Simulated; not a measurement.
## Electronic structure of Eu₂BBrN₂ in real space

```yaml
crystal:
  lattice:
    - [4.01497, 0.00000, 0.00000]
    - [-2.00748, 3.47706, 0.00000]
    - [0.00000, 0.00000, 26.46760]
  atoms:
    - { symbol: B, position: [0.33333, 0.66667, 0.16667] }
    - { symbol: B, position: [0.00000, 0.00000, 0.50000] }
    - { symbol: B, position: [0.66667, 0.33333, 0.83333] }
    - { symbol: Br, position: [0.00000, 0.00000, 0.00000] }
    - { symbol: Br, position: [0.66667, 0.33333, 0.33333] }
    - { symbol: Br, position: [0.33333, 0.66667, 0.66667] }
    - { symbol: Eu, position: [0.00000, 0.00000, 0.24937] }
    - { symbol: Eu, position: [0.66667, 0.33333, 0.58271] }
    - { symbol: Eu, position: [0.33333, 0.66667, 0.91604] }
    - { symbol: Eu, position: [0.66667, 0.33333, 0.08396] }
    - { symbol: Eu, position: [0.33333, 0.66667, 0.41729] }
    - { symbol: Eu, position: [0.00000, 0.00000, 0.75063] }
    - { symbol: N, position: [0.33333, 0.66667, 0.11577] }
    - { symbol: N, position: [0.00000, 0.00000, 0.44910] }
    - { symbol: N, position: [0.66667, 0.33333, 0.78243] }
    - { symbol: N, position: [0.33333, 0.66667, 0.21757] }
    - { symbol: N, position: [0.00000, 0.00000, 0.55090] }
    - { symbol: N, position: [0.66667, 0.33333, 0.88423] }
```

Space group R-3m; a cell that goes back to a database of computed crystals (as listed there, or changed since), not necessarily the ambient phase; Hubbard U of 6 eV on Eu f only; spin-polarised.

Method: DFT PBEsol+U, scalar-relativistic, plane waves, PAW.

In a PAW calculation such maps are meaningful between the atoms, not at the nuclei.

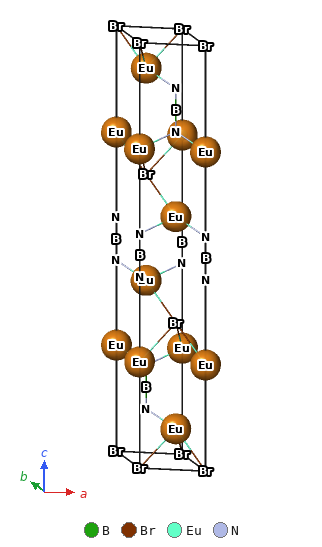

Figure 1. Isosurface of the spin density at +0.2 e/Å³ (orange), seen slightly off an axis. Sticks mark near contacts.

### Which atoms carry the moments, and with what signs?

The largest spin moments sit on Eu: +6.7 μB (×6) in one cell of 18 atoms: parallel moments (a ferromagnetic arrangement) in this solution. The cell of the calculation (6 atoms) carries 14.0 μB of net spin moment.

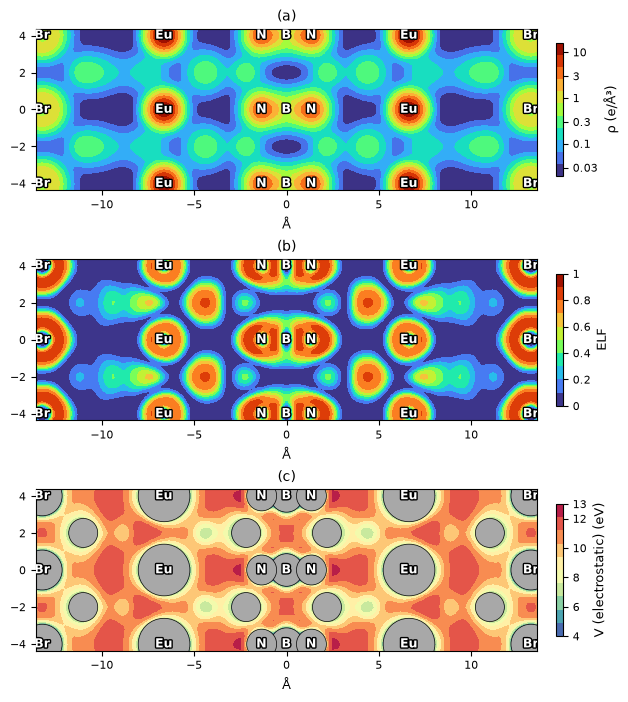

Figure 2. (a) valence charge density (pseudo); (b) ELF; (c) electrostatic potential energy of an electron on the (11̄0) plane of the conventional cell. Grey discs cover the atomic cores in the potential map.

### What do the fields say about this system?

The section cuts through B, Br, Eu and N sites. B–N (1.35 Å): ρ at the midpoint is about 2.1 e/Å³; the ELF peaks at about 0.85 between the atoms (inside overlapping PAW spheres, so only a guide): a short, strongly polar bond. Between the atoms the lowest density in this plane is 0.01 e/Å³. The features right at Eu lie inside the PAW spheres, where the map follows smoothed inner orbitals and isn't to be read closely. Outside the cores the potential energy rises away from the atoms and is highest about 1.3 Å from the nearest atoms; its zero is arbitrary.

### Does the calculation give a band gap?

It is gapped, with a Kohn–Sham gap of 1.6 eV at the computed k-points (the band edges may lie off the mesh, which would make the gap smaller).

Timing: the PBEsol+U cell relaxation behind this (6 atoms in its input) took 72 s (wall time) on 8 threads of Arm Neoverse V2, with a peak memory of 1.4 GiB. Command: `dft run input.yaml --threads 8 --pin off --max-ram 14336MiB --backend cpu --events-out ev --progress --plain --runs-dir out`. The host was shared with other jobs. The program was a development build.
